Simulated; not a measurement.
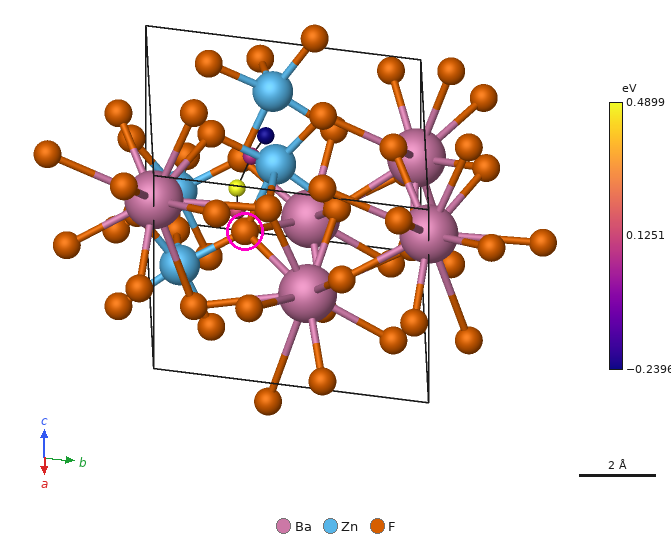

A nudged-elastic-band calculation for a defect cell of composition Ba$_{4}$Zn$_{4}$F$_{15}$ with an F vacancy (23 atoms in the cell). Images are numbered from 0 (start) to 4 (end). The start is drawn whole; smaller spheres mark the moving atoms (F) in the later images, joined by lines and coloured by the energy of the image relative to the start. A ball-and-stick model of the simulation cell (origin moved), seen from a free direction. The moving atom is ringed, with any periodic copies. Bonds to atoms that aren't drawn are left out.

Method: DFT, PAW plane waves, PBEsol. Run with plane-wave cutoff 420 eV; k-point mesh 2 × 2 × 3; cold smearing 0.15 eV; 3 movable images; climbing image; force threshold 0.1 eV/Å; iteration limit 40.

What moves, how far, and at what cost in energy?

It is a vacancy jump: a nearby atom moves into the empty site and leaves its own site empty. An F atom travels furthest, 2.73 Å from end to end, along [−3 1 3], on a path that bends up to 0.50 Å away from the straight line. At the highest image its nearest neighbour (Zn) is 2.00 Å away, against 1.97 Å at the start, and the surrounding atoms stand up to 0.43 Å off the mean of their end positions. The highest point, image 2, lies 0.49 eV above the start and 0.73 eV above the end; the end is at −0.24 eV relative to the start. The band converged in 10 iterations. The largest component of the band force went from 9.9 to 0.088 eV/Å. The climbing image converged on the top of the path. Its curvatures weren't checked. The force threshold of 0.1 eV/Å is loose, so the barrier is approximate.

Limits of the set-up: the cell has an odd number of electrons but was run without spin polarisation; the k-point mesh is coarse for a cell with partly filled bands; the periodic images lie only 5.8 Å apart, so the values are limited by the cell's size.

Cost: the run behind this (23 atoms in its input) needed 11 min of wall time on 4 threads of Arm Neoverse V1, with a peak memory of 2 GiB. Command: `dft run input.yaml --threads 4 --pin off --max-ram 8192MiB --backend cpu --events-out ev --progress --plain --runs-dir out`. The host was shared with other jobs. The program was a development build.
